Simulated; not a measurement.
System ReB2 (space group P6_3/mmc, No. 194); source of the atomic positions: the geometry relaxed with DFT r2SCAN, scalar-relativistic, plane waves, PAW.

```xyz
6
Lattice="2.9021 0.0000 0.0000 -1.4511 2.5133 0.0000 0.0000 0.0000 7.4632" Properties=species:S:1:pos:R:3 pbc="T T T"
Re    0.0000    1.6755    1.8658
Re    1.4511    0.8378    5.5974
B     0.0000    1.6755    4.0895
B     1.4511    0.8378    0.3579
B     0.0000    1.6755    7.1053
B     1.4511    0.8378    3.3737
```

Describe the stacking along c, with columns A (0, 0), B (1/3, 2/3), C (2/3, 1/3) of the hexagonal mesh.

B(C) – Re(B) – B(C) – B(B) – Re(C) – B(B) (six layers in 7.46 Å).

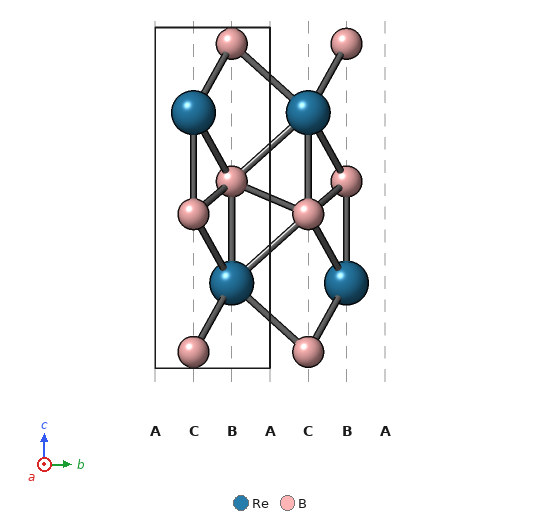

Projection along an edge of the hexagonal mesh, stacking direction c upwards. The dashed lines mark the three columns A (0, 0), B (1/3, 2/3) and C (2/3, 1/3). The sequence starts with the first layer at or above the cell's origin.

A run of the r2SCAN cell relaxation behind this (6 atoms in its input) took 77 s (wall time) on one thread of Arm Neoverse V2. The host was shared, and the program was a development build.
